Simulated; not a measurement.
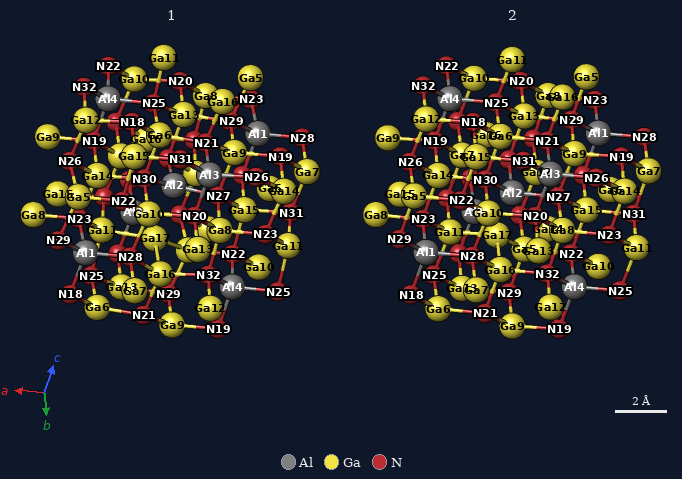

Two geometries of a defect cell of composition Al$_{4}$Ga$_{13}$N$_{15}$, drawn at one scale. One is the start of a relaxation, the other its converged end. The picture is a ball-and-stick view of the atoms within 5.8 Å of the atom that moves most (axes of the cell of the calculation (origin shifted)), seen from a free direction.

The calculation used DFT PBEsol, scalar-relativistic, plane waves, PAW. Settings: plane-wave cutoff 420 eV; k-point mesh 2 × 2 × 2; occupations gaussian; smearing width 0.01 eV; mesh shifted by (0.5, 0.5, 0.5); no spin polarisation; atoms relaxed in a fixed cell; force threshold 0.025 eV/Å; at most 45 steps.

Which one is relaxed?

Structure 1 is the relaxed one. Case: Ga on a N site (e), charge +0, atoms relaxed at the host's cell. The atom that moves furthest is an Al atom (0.33 Å along +c). Largest moves by element: Al 0.33 Å, Ga 0.31 Å, N 0.12 Å. The cell stays as it was. Near-neighbour distances that change, for instance: Al–Ga 1.896 → 2.375 Å, Ga–Ga 1.948 → 2.211 Å, Al–N 1.896 → 1.847 Å, Ga–N 1.948 → 1.910 Å. Bond angles that change, for instance: Ga–Ga–N 111.6° → 98.3°, Al–N–Ga 110.6° → 101.5°, Al–N–Ga 110.6° → 101.5°. Over 8 accepted moves (10 points after the start) the energy falls by 4.831 eV per cell of the calculation. The largest force component goes from 5.8 to 0.016 eV/Å. The line search rejected the trial steps at points 8, 9 of the run, counted from 0.

Limits of the set-up: the periodic images lie only 7.7 Å apart, so the values are limited by the cell's size.

Timing: the PBEsol relaxation behind this (32 atoms in its input) took 87 s of wall time on 4 threads of Arm Neoverse V1, with a peak memory of 0.91 GiB. Command: `dft run input.yaml --threads 4 --pin off --max-ram 10240MiB --backend cpu --events-out ev --progress --plain --runs-dir out`. The machine was shared, and the program was a development build.
